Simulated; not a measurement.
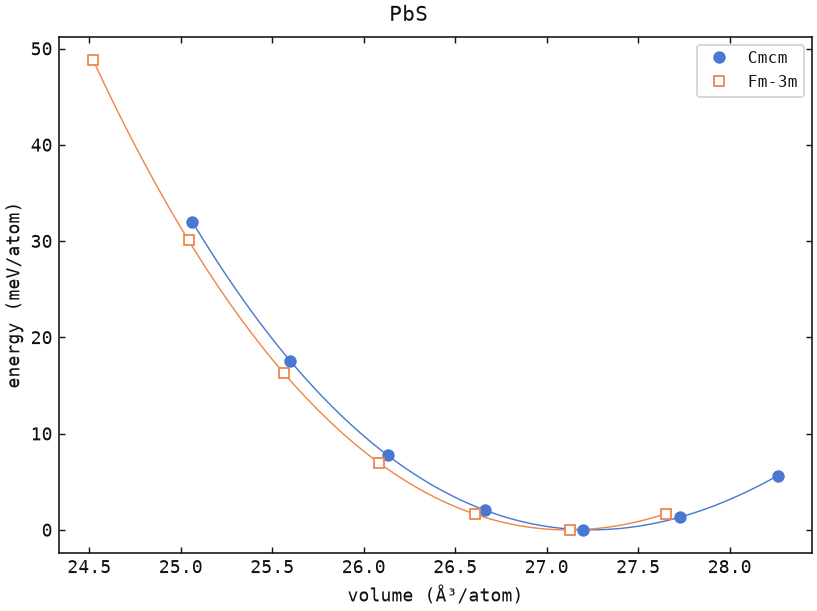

The figure shows the energy against volume, with one curve for each structure, for PbS. Each energy curve has its own zero, so the curves don't rank the structures.

How it was computed, with an electronic-structure code: plane-wave DFT, no spin polarisation; energies at scaled volumes of the given cell, shape and fractions fixed, counted from the fit's minimum, third-order Birch-Murnaghan fit. Level: PBE.

| setting | value |
| --- | --- |
| occupations | Fermi–Dirac |
| smearing width | 0.05 eV |

Settings that differ: Cmcm: density cutoff 7200 eV, wave cutoff 1800 eV, k mesh 7×7×6, potentials JTH PAW; Fm-3m: density cutoff 1680 eV, wave cutoff 420 eV, k mesh 8×8×8, potentials built-in PAW.

Give the values behind the plot as a table.

Cmcm:
```json
{"volume (Å³/atom)": "25.06", "energy (meV/atom)": "32.00"}
{"volume (Å³/atom)": "25.60", "energy (meV/atom)": "17.59"}
{"volume (Å³/atom)": "26.13", "energy (meV/atom)": "7.75"}
{"volume (Å³/atom)": "26.66", "energy (meV/atom)": "2.03"}
{"volume (Å³/atom)": "27.20", "energy (meV/atom)": "0.01"}
{"volume (Å³/atom)": "27.73", "energy (meV/atom)": "1.33"}
{"volume (Å³/atom)": "28.26", "energy (meV/atom)": "5.64"}
```

Fm-3m:
```json
{"volume (Å³/atom)": "24.52", "energy (meV/atom)": "48.79"}
{"volume (Å³/atom)": "25.04", "energy (meV/atom)": "30.07"}
{"volume (Å³/atom)": "25.56", "energy (meV/atom)": "16.26"}
{"volume (Å³/atom)": "26.09", "energy (meV/atom)": "6.93"}
{"volume (Å³/atom)": "26.61", "energy (meV/atom)": "1.63"}
{"volume (Å³/atom)": "27.13", "energy (meV/atom)": "0.01"}
{"volume (Å³/atom)": "27.65", "energy (meV/atom)": "1.68"}
```

Limits of the calculation: spin-orbit coupling left out, heavy elements; shape and atomic fractions are frozen while scaling, which makes layered, chain and framework solids too stiff.

Cost: of two timed runs behind this (PBE equation of state; inputs of 2 to 4 atoms), the shorter needed 7.7 s of wall time and the longer 5 min, on 1 to 2 threads of Arm Neoverse V1 or Intel Xeon at 2.3 GHz. The hosts were shared with other jobs. The program was a development build.
